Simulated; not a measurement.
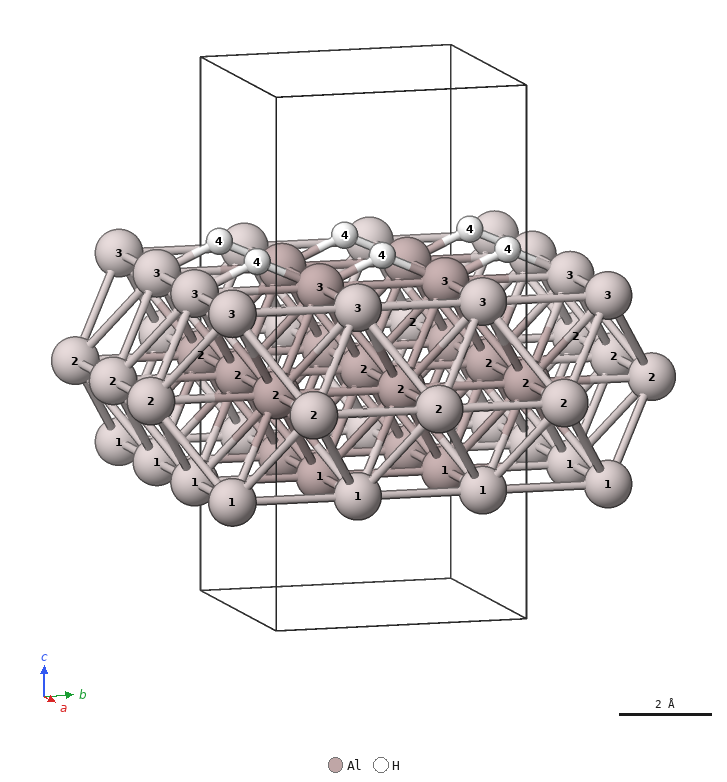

Fig. 1: The input geometry (ball-and-stick view of the 2 × 2 repeat of the cell, with the vacuum cut short, seen slightly off an axis; neighbours outside the cell are drawn fainter; atoms are numbered from 1 in the order of the input). An atom can appear more than once, as a periodic image.

Geometry relaxation, with input and output: Al3H

System: Al3H (slab, 4 atoms in the cell).
Method: DFT PBE, scalar-relativistic, plane waves, PAW, PAW set soft_1, no spin polarisation.

The structure derives from an entry of the Crystallography Open Database. The input holds or restrains some coordinates. Figures and captions count atoms from 1; the log counts them from 0 in places.

Input
```yaml
crystal:
  lattice:
    - [2.8567582918, 0.0, 0.0]
    - [0.0, 2.8567582918, 0.0]
    - [0.0, 0.0, 19.6746954375]
  atoms:
    - { symbol: Al, position: [0.5, 0.5, 0.203306832] }
    - { symbol: Al, position: [0.0, 0.0, 0.3092728611] }
    - { symbol: Al, position: [0.5, 0.5, 0.415492858] }
    - { symbol: H, position: [0.5, 1.0, 0.4480399646] }
basis:
  ecutwfc: 420
kpoints:
  mp_grid: { grid: [9, 9, 1] }
hamiltonian:
  xc: pbe
  pseudopotentials: { kind: paw, paw: { folder: soft_1 } }
scf:
  occupations: { method: gaussian, width: 0.1 }
output:
  forces: true
  eigenvalues: true
relax:
  adjacent_minimum: "off"
  f_tol: 0.025
  max_steps: 16
  constraints: [{ sites: [0, 1, 2] }, { sites: [3], fix: xy }]
efield:
  axis: 3
  dipole_correction: true
  ramp_width: 0.04
```

Hardware: 1 thread of Arm Neoverse V2, 24 GiB of memory available, shared host.

Run as:
```bash
dft run input.yaml --threads 1 --pin off --max-ram 3072MiB --backend cpu --events-out ev --progress --plain --runs-dir out
```

Log
```
Engine: dft, aarch64-unknown-linux-gnu
Pseudopotentials: kind: paw
Pseudopotential: Al, paw, valence charge 3, recommended cutoff 420 eV (normal), [file]
Pseudopotential: H, paw, valence charge 1, recommended cutoff 420 eV (normal), [file]
Functional definition: PBE
  parameter kappa = 0.804
  parameter beta = 0.06672455060314922
  exchange = pbe_x(kappa = kappa, mu = beta*pi^2/3)
  correlation = pbe_c(beta = beta)
Crystal: 4 atoms, lattice volume = 160.567 Å³
Basis set: ecut = 420 eV, 3149 PW (Γ), exchange–correlation on 40×40×270 points (8 copies of the dense FFT grid, shifted against one another)
Bands: 9, of which v1, the nominal top of the filled ones, is band 5 counted from 1 (4 counted from 0)
Symmetry: 4 space group operations
Space group: Pmm2 (ITA 25), of the structure as read, at distance tolerance 5.4e-5 Å
k-points: 25 of 81
Non-local potential: Al, projectors of the file, l = 0: 2, l = 1: 2, l = 2: 1
Non-local potential: H, projectors of the file, l = 0: 2, l = 1: 1
PAW form: soft (Blöchl's): semilocal exchange-correlation on the pseudo side does not see the compensation charge
PAW one-centre angular grid: Al, 110 points (default); XC on 64 Gauss nodes
PAW one-centre angular grid: H, 110 points (default); XC on 64 Gauss nodes
Initial density: superposition of atomic densities (neutral atoms: chi_scale 0, normalization atom)
Initial wavefunctions: pseudopotential atomic-orbital guess
Functional: x = pbe(κ = 0.804, μ = 0.2195149727645171), c = pbe(β = 0.06672455060314922)
SCF iter   1: F=—  HF=-1627.756162 eV  |F-HF|=—  |Δ(HF+E_count)|=         —  Δρ=3.31e-2  dr2=3.67e0  ethr=3.10e-3  p=-0.000 e·Å  D=-1.69e-7 V/Å  ΔV_dip=0.00 eV  dr2_dipole=2.32e-1  V_vac-E_F(+/−)=6.50/6.50 eV  ⟨swp⟩=8.8  Hψ=2351  notcnv=0
efield: sawtooth ramp at fractional position 0.8057 (placed from the atoms, in the widest stretch of the axis that holds none; the zero of the levels goes with the place), width 0.0400; the density the first Hamiltonian is built on has a dipole p = -0.000 e·Å; the dipole correction subtracts the counter field D = -1.69e-7 V/Å, which shifts the + side's vacuum level by +0.00 eV against the − side's; the planar-averaged density in the ramp window peaks in size at 1.8e-6 e/Å³
preconditioner: auto → LDOS  [metal: Δε(μ)=0.038 eV  Ē_g=7.524 eV  σ=0.100 eV  W_gap=0.21  n_scr=10 (ndim 8)  ℏωp=9.3 eV  f_vac=0.504  D(μ)=2.35/eV (n_scr^D=10)  β→1.0]
SCF iter   2: F=—  HF=-1626.838504 eV  |F-HF|=—  |Δ(HF+E_count)|=   9.18e-1  Δρ=8.05e-3  dr2=2.87e-1  ethr=3.10e-3  p=0.005 e·Å  D=5.36e-3 V/Å  ΔV_dip=-0.11 eV  dr2_dipole=1.17e-1  V_vac-E_F(+/−)=4.25/4.36 eV  ⟨swp⟩=3.0  Hψ=685  notcnv=0  defer=4
SCF iter   3: F=—  HF=-1626.873368 eV  |F-HF|=—  |Δ(HF+E_count)|=   3.49e-2  Δρ=2.21e-3  dr2=5.45e-2  ethr=2.87e-3  p=0.023 e·Å  D=2.62e-2 V/Å  ΔV_dip=-0.52 eV  dr2_dipole=5.17e-3  V_vac-E_F(+/−)=3.99/4.51 eV  ⟨swp⟩=2.2  Hψ=406  notcnv=0  defer=4
SCF iter   4: F=—  HF=-1626.870252 eV  |F-HF|=—  |Δ(HF+E_count)|=   3.12e-3  Δρ=1.00e-3  dr2=1.29e-2  ethr=5.45e-4  p=0.030 e·Å  D=3.33e-2 V/Å  ΔV_dip=-0.65 eV  dr2_dipole=6.14e-3  V_vac-E_F(+/−)=3.63/4.29 eV  ⟨swp⟩=3.3  Hψ=405  notcnv=0  defer=4
SCF iter   5: F=—  HF=-1626.869900 eV  |F-HF|=—  |Δ(HF+E_count)|=   3.53e-4  Δρ=3.05e-4  dr2=9.82e-4  ethr=1.29e-4  p=0.037 e·Å  D=4.14e-2 V/Å  ΔV_dip=-0.81 eV  dr2_dipole=3.39e-4  V_vac-E_F(+/−)=3.45/4.27 eV  ⟨swp⟩=1.6  Hψ=294  notcnv=0  defer=4
SCF iter   6: F=—  HF=-1626.869918 eV  |F-HF|=—  |Δ(HF+E_count)|=   1.86e-5  Δρ=9.35e-5  dr2=2.14e-5  ethr=9.82e-6  p=0.038 e·Å  D=4.29e-2 V/Å  ΔV_dip=-0.84 eV  dr2_dipole=4.51e-6  V_vac-E_F(+/−)=3.42/4.27 eV  ⟨swp⟩=2.0  Hψ=355  notcnv=0  defer=4
SCF iter   7: F=-1626.869929 eV  HF=-1626.869929 eV  |F-HF|=4.15e-7  |Δ(HF+E_count)|=   1.08e-5  Δρ=2.34e-5  dr2=1.82e-6  ethr=1.56e-7  p=0.038 e·Å  D=4.30e-2 V/Å  ΔV_dip=-0.85 eV  dr2_dipole=8.02e-8  V_vac-E_F(+/−)=3.42/4.27 eV  ⟨swp⟩=12.0  Hψ=1719  notcnv=0
SCF 1 converged in 7 iterations: F = -1626.869929 eV  dr2 = 1.82e-6
  greatest PAW one-centre occupation: 0.480 electrons in one spin orbital (limit 2), on the Al atom at site 0 (counted from 0), in its partial waves of l = 0
relax step   1: F+E_penalty+E_count = -1626.86992938 eV  Δ(F+E_penalty+E_count) = +0.000e0 eV  max|allowed force component| = 2.105e0 eV/Å  Δτ_max = 0.0000 Å  (7 SCF iters, dr2 threshold 1.56e-5 eV, accepted)
Initial density: handed on by an earlier stage of this run
Initial wavefunctions: those handed on with the density
iter 1 solved again at ethr=1.45e-3 eV; its pass at ethr=3.10e-3 eV (dr2=1.45e-1 eV) is discarded
SCF iter   1: F=—  HF=-1627.236810 eV  |F-HF|=—  |Δ(HF+E_count)|=         —  Δρ=9.25e-3  dr2=1.35e-1  ethr=1.45e-3  p=0.038 e·Å  D=4.30e-2 V/Å  ΔV_dip=-0.85 eV  dr2_dipole=9.04e-5  V_vac-E_F(+/−)=3.38/4.22 eV  ⟨swp⟩=1.0  Hψ=1476  notcnv=0  defer=3
efield: sawtooth ramp at fractional position 0.8057 (handed on by an earlier solve), width 0.0400; the density the first Hamiltonian is built on has a dipole p = 0.038 e·Å; the dipole correction subtracts the counter field D = 4.30e-2 V/Å, which shifts the + side's vacuum level by -0.85 eV against the − side's; the planar-averaged density in the ramp window peaks in size at 1.8e-6 e/Å³
preconditioner: auto → LDOS  [metal: Δε(μ)=0.025 eV  Ē_g=6.936 eV  σ=0.100 eV  W_gap=0.14  n_scr=10 (ndim 8)  ℏωp=9.3 eV  f_vac=0.530  D(μ)=2.42/eV (n_scr^D=10)  β→1.0]
SCF iter   2: F=—  HF=-1627.207623 eV  |F-HF|=—  |Δ(HF+E_count)|=   2.92e-2  Δρ=1.72e-3  dr2=3.40e-3  ethr=1.35e-3  p=0.030 e·Å  D=3.37e-2 V/Å  ΔV_dip=-0.66 eV  dr2_dipole=5.45e-6  V_vac-E_F(+/−)=3.61/4.27 eV  ⟨swp⟩=2.6  Hψ=438  notcnv=0  defer=3
SCF iter   3: F=—  HF=-1627.209976 eV  |F-HF|=—  |Δ(HF+E_count)|=   2.35e-3  Δρ=3.78e-4  dr2=1.12e-3  ethr=3.40e-5  p=0.028 e·Å  D=3.21e-2 V/Å  ΔV_dip=-0.63 eV  dr2_dipole=5.12e-5  V_vac-E_F(+/−)=3.62/4.25 eV  ⟨swp⟩=2.2  Hψ=419  notcnv=0  defer=4
SCF iter   4: F=—  HF=-1627.209955 eV  |F-HF|=—  |Δ(HF+E_count)|=   2.13e-5  Δρ=2.33e-4  dr2=2.08e-4  ethr=1.12e-5  p=0.027 e·Å  D=3.08e-2 V/Å  ΔV_dip=-0.61 eV  dr2_dipole=1.25e-5  V_vac-E_F(+/−)=3.65/4.26 eV  ⟨swp⟩=1.4  Hψ=258  notcnv=0  defer=4
SCF iter   5: F=-1627.209925 eV  HF=-1627.209956 eV  |F-HF|=3.01e-5  |Δ(HF+E_count)|=   7.04e-7  Δρ=5.25e-5  dr2=2.92e-5  ethr=1.00e-6  p=0.027 e·Å  D=2.99e-2 V/Å  ΔV_dip=-0.59 eV  dr2_dipole=7.11e-6  V_vac-E_F(+/−)=3.67/4.26 eV  ⟨swp⟩=7.0  Hψ=1606  notcnv=0
SCF 2 converged in 5 iterations: F = -1627.209925 eV  dr2 = 2.92e-5
  greatest PAW one-centre occupation: 0.481 electrons in one spin orbital (limit 2), on the Al atom at site 0 (counted from 0), in its partial waves of l = 0
relax step   2: F+E_penalty+E_count = -1627.20992538 eV  Δ(F+E_penalty+E_count) = -3.400e-1 eV  max|allowed force component| = 1.310e0 eV/Å  Δτ_max = 0.1950 Å  (5 SCF iters, dr2 threshold 1.00e-4 eV, accepted)
iter 1 solved again at ethr=1.01e-3 eV; its pass at ethr=3.10e-3 eV (dr2=1.01e-1 eV) is discarded
SCF iter   1: F=—  HF=-1627.387095 eV  |F-HF|=—  |Δ(HF+E_count)|=         —  Δρ=7.90e-3  dr2=1.00e-1  ethr=1.01e-3  p=0.027 e·Å  D=2.99e-2 V/Å  ΔV_dip=-0.59 eV  dr2_dipole=6.56e-3  V_vac-E_F(+/−)=3.65/4.24 eV  ⟨swp⟩=1.0  Hψ=1436  notcnv=0  defer=4
efield: sawtooth ramp at fractional position 0.8057 (handed on by an earlier solve), width 0.0400; the density the first Hamiltonian is built on has a dipole p = 0.027 e·Å; the dipole correction subtracts the counter field D = 2.99e-2 V/Å, which shifts the + side's vacuum level by -0.59 eV against the − side's; the planar-averaged density in the ramp window peaks in size at 2.5e-6 e/Å³
preconditioner: auto → LDOS  [insulator: Δε(μ)=0.115 eV  Ē_g=6.876 eV  σ=0.100 eV  W_gap=0.51  n_scr=10 (ndim 8)  ℏωp=9.3 eV  f_vac=0.527  D(μ)=1.98/eV (n_scr^D=8)  ε∞_Penn≈2.8  β→1.0]
SCF iter   2: F=—  HF=-1627.364807 eV  |F-HF|=—  |Δ(HF+E_count)|=   2.23e-2  Δρ=1.22e-3  dr2=3.35e-3  ethr=1.00e-3  p=0.010 e·Å  D=1.17e-2 V/Å  ΔV_dip=-0.23 eV  dr2_dipole=7.13e-4  V_vac-E_F(+/−)=4.02/4.25 eV  ⟨swp⟩=2.5  Hψ=454  notcnv=0  defer=4
SCF iter   3: F=—  HF=-1627.365776 eV  |F-HF|=—  |Δ(HF+E_count)|=   9.70e-4  Δρ=2.26e-4  dr2=4.17e-4  ethr=3.35e-5  p=0.009 e·Å  D=1.04e-2 V/Å  ΔV_dip=-0.20 eV  dr2_dipole=8.90e-5  V_vac-E_F(+/−)=4.03/4.24 eV  ⟨swp⟩=2.7  Hψ=366  notcnv=0  defer=4
SCF iter   4: F=—  HF=-1627.365775 eV  |F-HF|=—  |Δ(HF+E_count)|=   1.79e-6  Δρ=1.24e-4  dr2=5.90e-5  ethr=1.00e-6  p=0.008 e·Å  D=9.11e-3 V/Å  ΔV_dip=-0.18 eV  dr2_dipole=2.24e-5  V_vac-E_F(+/−)=4.06/4.24 eV  ⟨swp⟩=8.4  Hψ=1597  notcnv=0
SCF iter   5: F=-1627.365784 eV  HF=-1627.365785 eV  |F-HF|=5.67e-7  |Δ(HF+E_count)|=   9.84e-6  Δρ=2.29e-5  dr2=2.46e-6  ethr=5.90e-7  p=0.007 e·Å  D=8.43e-3 V/Å  ΔV_dip=-0.17 eV  dr2_dipole=4.40e-7  V_vac-E_F(+/−)=4.07/4.24 eV  ⟨swp⟩=7.5  Hψ=1287  notcnv=0
SCF 3 converged in 5 iterations: F = -1627.365784 eV  dr2 = 2.46e-6
  greatest PAW one-centre occupation: 0.482 electrons in one spin orbital (limit 2), on the Al atom at site 0 (counted from 0), in its partial waves of l = 0
relax step   3: F+E_penalty+E_count = -1627.36578397 eV  Δ(F+E_penalty+E_count) = -1.559e-1 eV  max|allowed force component| = 2.872e-1 eV/Å  Δτ_max = 0.1950 Å  (5 SCF iters, dr2 threshold 1.00e-4 eV, accepted)
SCF iter   1: F=—  HF=-1627.375730 eV  |F-HF|=—  |Δ(HF+E_count)|=         —  Δρ=2.39e-3  dr2=9.09e-3  ethr=1.11e-3  p=0.007 e·Å  D=8.44e-3 V/Å  ΔV_dip=-0.17 eV  dr2_dipole=8.42e-4  V_vac-E_F(+/−)=4.07/4.23 eV  ⟨swp⟩=2.8  Hψ=823  notcnv=0  defer=4
efield: sawtooth ramp at fractional position 0.8057 (handed on by an earlier solve), width 0.0400; the density the first Hamiltonian is built on has a dipole p = 0.007 e·Å; the dipole correction subtracts the counter field D = 8.44e-3 V/Å, which shifts the + side's vacuum level by -0.17 eV against the − side's; the planar-averaged density in the ramp window peaks in size at 3.0e-6 e/Å³
preconditioner: auto → LDOS  [insulator: Δε(μ)=0.115 eV  Ē_g=6.874 eV  σ=0.100 eV  W_gap=0.54  n_scr=10 (ndim 8)  ℏωp=9.3 eV  f_vac=0.527  D(μ)=2.04/eV (n_scr^D=8)  ε∞_Penn≈2.8  β→1.0]
SCF iter   2: F=—  HF=-1627.373655 eV  |F-HF|=—  |Δ(HF+E_count)|=   2.08e-3  Δρ=3.75e-4  dr2=4.99e-4  ethr=9.09e-5  p=0.002 e·Å  D=1.76e-3 V/Å  ΔV_dip=-0.03 eV  dr2_dipole=1.48e-4  V_vac-E_F(+/−)=4.20/4.23 eV  ⟨swp⟩=2.3  Hψ=544  notcnv=0  defer=4
SCF iter   3: F=—  HF=-1627.373711 eV  |F-HF|=—  |Δ(HF+E_count)|=   5.59e-5  Δρ=6.92e-5  dr2=4.69e-5  ethr=4.99e-6  p=0.001 e·Å  D=1.31e-3 V/Å  ΔV_dip=-0.03 eV  dr2_dipole=1.68e-5  V_vac-E_F(+/−)=4.20/4.23 eV  ⟨swp⟩=2.2  Hψ=348  notcnv=0  defer=4
SCF iter   4: F=—  HF=-1627.373714 eV  |F-HF|=—  |Δ(HF+E_count)|=   2.97e-6  Δρ=2.90e-5  dr2=7.37e-6  ethr=5.16e-8  p=0.001 e·Å  D=9.15e-4 V/Å  ΔV_dip=-0.02 eV  dr2_dipole=3.02e-6  V_vac-E_F(+/−)=4.21/4.23 eV  ⟨swp⟩=9.4  Hψ=1501  notcnv=0
SCF iter   5: F=-1627.373714 eV  HF=-1627.373714 eV  |F-HF|=1.01e-7  |Δ(HF+E_count)|=   6.76e-7  Δρ=5.84e-6  dr2=2.57e-7  ethr=5.16e-8  p=0.001 e·Å  D=7.21e-4 V/Å  ΔV_dip=-0.01 eV  dr2_dipole=6.46e-8  V_vac-E_F(+/−)=4.21/4.23 eV  ⟨swp⟩=7.5  Hψ=1220  notcnv=0
SCF 4 converged in 5 iterations: F = -1627.373714 eV  dr2 = 2.57e-7
relax step   4: F+E_penalty+E_count = -1627.37371411 eV  Δ(F+E_penalty+E_count) = -7.930e-3 eV  max|allowed force component| = 3.954e-2 eV/Å  Δτ_max = 0.0649 Å  (5 SCF iters, dr2 threshold 5.16e-6 eV, accepted)
SCF iter   1: F=—  HF=-1627.373924 eV  |F-HF|=—  |Δ(HF+E_count)|=         —  Δρ=2.86e-4  dr2=1.24e-4  ethr=1.39e-5  p=0.001 e·Å  D=7.21e-4 V/Å  ΔV_dip=-0.01 eV  dr2_dipole=1.15e-5  V_vac-E_F(+/−)=4.21/4.23 eV  ⟨swp⟩=2.4  Hψ=734  notcnv=0
efield: sawtooth ramp at fractional position 0.8057 (handed on by an earlier solve), width 0.0400; the density the first Hamiltonian is built on has a dipole p = 0.001 e·Å; the dipole correction subtracts the counter field D = 7.21e-4 V/Å, which shifts the + side's vacuum level by -0.01 eV against the − side's; the planar-averaged density in the ramp window peaks in size at 2.9e-6 e/Å³
preconditioner: auto → LDOS  [insulator: Δε(μ)=0.107 eV  Ē_g=6.891 eV  σ=0.100 eV  W_gap=0.52  n_scr=10 (ndim 8)  ℏωp=9.3 eV  f_vac=0.528  D(μ)=2.13/eV (n_scr^D=8)  ε∞_Penn≈2.8  β→1.0]
SCF iter   2: F=—  HF=-1627.373893 eV  |F-HF|=—  |Δ(HF+E_count)|=   3.11e-5  Δρ=4.39e-5  dr2=5.20e-6  ethr=1.24e-6  p=0.001 e·Å  D=1.53e-3 V/Å  ΔV_dip=-0.03 eV  dr2_dipole=1.30e-6  V_vac-E_F(+/−)=4.20/4.23 eV  ⟨swp⟩=2.2  Hψ=540  notcnv=0
SCF iter   3: F=—  HF=-1627.373874 eV  |F-HF|=—  |Δ(HF+E_count)|=   1.90e-5  Δρ=8.23e-6  dr2=3.92e-7  ethr=5.20e-8  p=0.001 e·Å  D=1.58e-3 V/Å  ΔV_dip=-0.03 eV  dr2_dipole=1.06e-7  V_vac-E_F(+/−)=4.20/4.23 eV  ⟨swp⟩=2.3  Hψ=351  notcnv=0
SCF iter   4: F=-1627.373874 eV  HF=-1627.373874 eV  |F-HF|=1.28e-8  |Δ(HF+E_count)|=   1.22e-7  Δρ=3.05e-6  dr2=6.82e-8  ethr=1.00e-9  p=0.001 e·Å  D=1.62e-3 V/Å  ΔV_dip=-0.03 eV  dr2_dipole=1.89e-8  V_vac-E_F(+/−)=4.20/4.23 eV  ⟨swp⟩=7.8  Hψ=1320  notcnv=0
SCF 5 converged in 4 iterations: F = -1627.373874 eV  dr2 = 6.82e-8
relax step   5: F+E_penalty+E_count = -1627.37387382 eV  Δ(F+E_penalty+E_count) = -1.597e-4 eV  max|allowed force component| = 2.156e-4 eV/Å  Δτ_max = 0.0080 Å  (4 SCF iters, accepted)
```

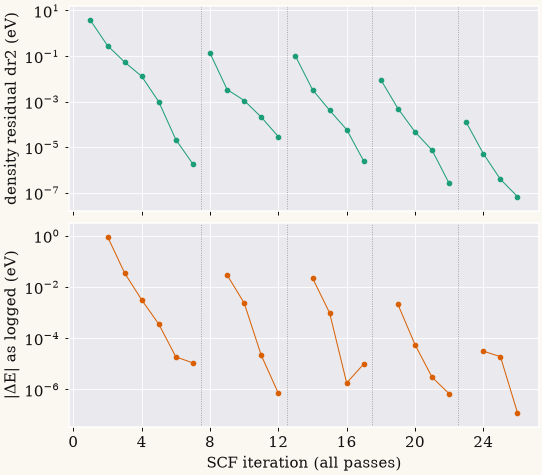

Fig. 2: Convergence of the self-consistent field: density residual dr2 and size of the energy change against the SCF iteration. The dotted lines part the SCF passes of the relaxation: geometry steps, rejected trials and re-solves on a re-selected basis. The 5 passes take 4 to 7 iterations each, 26 in all.

```
SCF converged after 4 iterations
Free energy (F): -1627.373874 eV
Harris-Foulkes:  -1627.373874 eV  (|F-HF|=1.28e-8)
Internal energy: -1627.363242 eV  (E = F + TS)
E sigma→0 (E₀):  -1627.368558 eV
Entropy (-TS):   -0.010632 eV (-2.658 meV/atom)
Fermi energy:    -0.255337 eV
Dipole field:    D = 0.001827 V/Å  (p = 0.001622 e·Å, saw-weighted, corrected)
Work function:   Φ+ = 4.1948 eV   Φ− = 4.2307 eV
Levels:          The Fermi level and band energies are counted from a zero that moves with the ramp; work functions are not
--- Per-component energies (eV) ---
  E_band       = -46.072851
  E_kinetic    = 76.943492
  E_local      = -1539.774497  (includes V_loc(G=0)·N_el)
  E_nonlocal   = 30.610149
  E_hartree    = 746.443219
  E_xc         = -119.482176
  E_vxc        = -95.669141  (∫ρ·V_xc dr)
  E_paw        = -1408.602875  (= ΣΔE_a)
  E_vpaw       = -11.065017  (= ΣTr[D̂ρ^β])
  E_aug_tail   = -0.000899  (compensation charges beyond the density's cutoff)
  E_efield     = 0.000001  (sawtooth field / dipole correction)
  E_vefield    = 0.000066  (∫n·V_field dr)
  E_ewald      = 586.500343
  E_smearing   = -0.010632  (= −TS)
  E_closure    = 0.000000  (closes the sum)
  Σ components = -1627.373874   (vs F -1627.373874, Δ=0.00e0)
--- Forces (eV/Å), atoms counted from 1 ---
  atom   1  Al     0.00000000     0.00000000    -0.08186426
  atom   2  Al     0.00000000     0.00000000    -0.01390384
  atom   3  Al     0.00000000     0.00000000     0.09591111
  atom   4  H      0.00000000     0.00000000    -0.00021561
  max |Σ_I F_I| component: 7.26e-5 eV/Å
--- Band table (eV; the first three rows and the last of 25) ---
  k-point 0: bands = ["-10.7793", "-9.1388", "-6.4956", "-3.2267", "0.8453", "3.2769", "3.7340", "4.7462", "5.3915"]
  k-point 1: bands = ["-10.5585", "-8.9246", "-6.2903", "-3.0256", "1.0375", "2.7231", "3.4914", "3.8874", "4.3624"]
  k-point 2: bands = ["-9.8996", "-8.2884", "-5.6864", "-2.4424", "-0.1654", "1.1348", "2.0071", "3.9218", "4.1808"]
  k-point 24: bands = ["-4.8514", "-3.3494", "-2.1580", "-1.1697", "-0.9486", "0.1952", "0.4762", "1.0189", "1.7736"]
--- Relaxed structure (5 steps of the walk, 5 accepted, 0 SCFs on fresh bases) ---
  F+E_penalty+E_count = -1627.37387382 eV   max|allowed force component| = 2.156e-4 eV/Å
  atoms:
    - { symbol: Al, position: [0.49999999999999994, 0.49999999999999994, 0.20330683199999997] }
    - { symbol: Al, position: [0.0, 0.0, 0.30927286109999996] }
    - { symbol: Al, position: [0.49999999999999994, 0.49999999999999994, 0.41549285799999996] }
    - { symbol: H, position: [0.49999999999999994, 0.9999999999999999, 0.4707513013700441] }
```

Results in brief

| quantity | value |
| --- | --- |
| outcome | converged under the restraints of the input |
| free energy | −1627.3739 eV |
| Fermi energy | −0.255 eV |
| wall time | 3.2 min |
